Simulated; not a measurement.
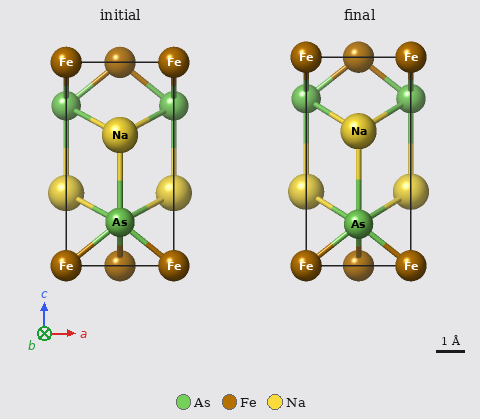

The structure of solid NaFeAs (built on the NaFeAs-type type) (coarse preliminary run) before (left) and after (right) a relaxation, at one scale.

A ball-and-stick model of the cell of the calculation, seen along the b axis.

Computed with DFT PBE, scalar-relativistic, plane waves, PAW. Set-up: plane-wave cutoff 420 eV; k-point mesh 6 × 6 × 4; occupations gaussian; smearing width 0.05 eV; collinear spin; cell and atoms relaxed; force threshold 0.03 eV/Å; at most 60 steps.

**What changed between the two?**

Over 6 accepted moves (7 points after the start) the energy falls by 18.5 meV per atom. The largest force component goes from 0.48 to 0.0078 eV/Å. The pressure goes from −2.04 to −0.01 GPa. The SCF was repeated once at an unchanged geometry on a basis and grid sized afresh for the cell, which shifted the energy by 0.1 meV per atom at most. The largest moves relative to the cell, 0.11 Å, are those of As atoms. By element the largest moves are As 0.11 Å, Na 0.02 Å. Fe stays in place. The volume changes by −2.9 %, with a = b 3.877 → 3.773 Å (−2.7 %), c 7.322 → 7.508 Å (+2.5 %). Near-neighbour distances that change, for instance: As–Na 3.142 → 3.347 Å, As–Fe 2.491 → 2.407 Å, As–Na 2.936 → 2.913 Å. Bond angles that change, for instance: As–Na–As 138.1° → 132.6°, As–Na–As 111.0° → 113.7°. The space group stays P4/nmm (No. 129). Cost: 68 s on 4 threads of Arm Neoverse V2, on a shared host, peak memory 0.63 GiB.
